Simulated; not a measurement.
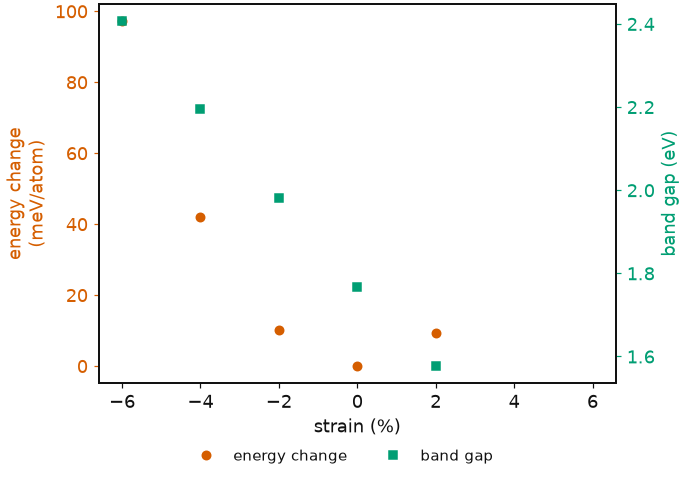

The figure shows the energy change and band gap against strain for SnO₂, space group P4_2/mnm (No. 136).

Structure:
```yaml
crystal:
  lattice:
    - [4.75994, 0.00000, 0.00000]
    - [0.00000, 4.75994, 0.00000]
    - [0.00000, 0.00000, 3.20071]
  atoms:
    - { symbol: Sn, position: [0.50000, 0.50000, 0.50000] }
    - { symbol: Sn, position: [0.00000, 0.00000, 0.00000] }
    - { symbol: O, position: [0.30591, 0.30591, 0.00000] }
    - { symbol: O, position: [0.80591, 0.19409, 0.50000] }
    - { symbol: O, position: [0.19409, 0.80591, 0.50000] }
    - { symbol: O, position: [0.69409, 0.69409, 0.00000] }
```

Calculation: energy, stress and cell of a relaxed crystal along a series of strains, atoms and what the cell freedom names relaxed within the symmetry; plane waves with PAW datasets, Γ-centred k mesh; energies extrapolated to zero smearing. Level: r2SCAN, no spin polarisation.

```json
{"setting": "wave cutoff", "value": "500 eV"}
{"setting": "k mesh", "value": "6×6×8"}
{"setting": "occupations", "value": "Gaussian"}
{"setting": "smearing width", "value": "0.02 eV"}
{"setting": "strain kind", "value": "biaxial in the ab plane"}
{"setting": "cell freedom", "value": "length and tilt of c free"}
```

The points at strain 4 % and 6 % are left out of the plot. What values does the calculation give there?

| strain (%) | energy change (meV/atom) | band gap (eV) |
| --- | --- | --- |
| 4 | 35.29 | 1.424 |
| 6 | 74.60 | 1.321 |

Wall time of the runs with 6 atoms in the input: r2SCAN single point, 6.5 s on one thread of Intel Xeon 6975P-C (Granite Rapids); r2SCAN cell relaxation (6 runs), 1.7 to 2.4 min each on one thread of Intel Xeon at 2.5 GHz (Skylake/Cascade Lake). The times give a sense of scale, and aren't a controlled comparison. The hosts were shared, and the program was a development build.
